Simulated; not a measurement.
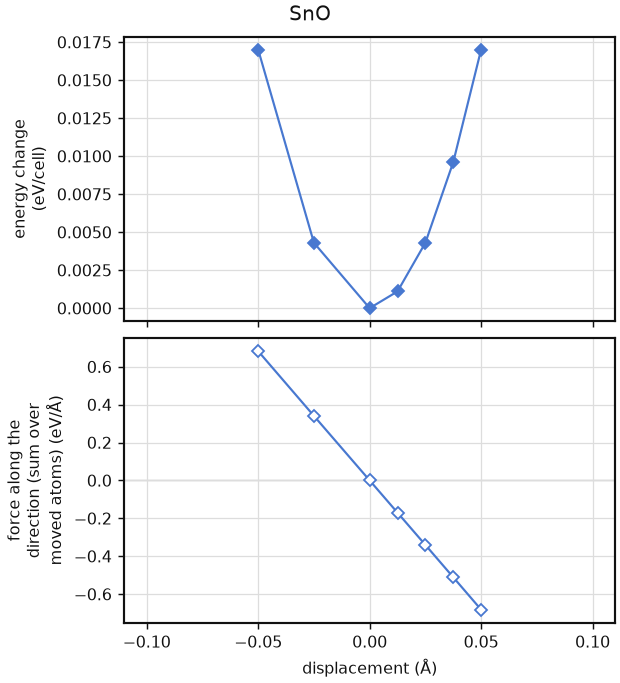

The figure shows the energy change and force along the direction (sum over moved atoms) against displacement for SnO, space group Pmn2_1 (No. 31).

Starting cell:
```yaml
crystal:
  lattice:
    - [3.35500, 0.00000, 0.00000]
    - [0.00000, 5.67410, 0.00000]
    - [0.00000, 0.00000, 4.22197]
  atoms:
    - { symbol: Sn, position: [0.00000, 0.23191, 0.51314] }
    - { symbol: Sn, position: [0.50000, 0.76809, 0.01314] }
    - { symbol: O, position: [0.00000, 0.89125, 0.73686] }
    - { symbol: O, position: [0.50000, 0.10875, 0.23686] }
```

How it was computed, with an electronic-structure code: all atoms of one element of a crystal moved along a line, all else fixed, by plane-wave density functional theory with PAW datasets, free energies less that of the undisturbed cell; scalar-relativistic. Level: PBEsol, no spin polarisation.

| setting | value |
| --- | --- |
| wave cutoff | 420 eV |
| k mesh | 8×6×6 |
| occupations | Gaussian |
| smearing width | 0.05 eV |
| k shift | (0, 0, 0) (mesh steps) |
| start | as given |
| moved element | Sn |
| direction | (0.7071, 0.7071, 0) (Cartesian unit vector) |

The points at displacement −0.075, −0.025, 0.05 and 0.1 follow from computed ones by symmetry.

The points at displacement −0.1000 Å, −0.0750 Å, 0.0625 Å, 0.0750 Å, 0.0875 Å and 0.1000 Å are left out of the plot. What values does the calculation give there?

```
displacement (Å)  energy change (eV/cell)  force along the direction (sum over moved atoms) (eV/Å)
         -0.1000                   0.0683                                                     1.37
         -0.0750                   0.0384                                                     1.03
          0.0625                   0.0266                                                    -0.85
          0.0750                   0.0384                                                    -1.03
          0.0875                   0.0523                                                    -1.20
          0.1000                   0.0683                                                    -1.37
```

Keep in mind: reference crystal is not relaxed.

Timing: 9 of the runs behind this (PBEsol single point; inputs of 4 atoms) took 5.1 to 36 s of wall time each (median 24 s), on 1 to 2 threads of Arm Neoverse V1 or Arm Neoverse V2. Launch command of the longest: `dft run input.yaml --threads 1 --pin off --max-ram 2560MiB --backend cpu --events-out ev --progress --plain --runs-dir out`. The hosts were shared, and the program was a development build.
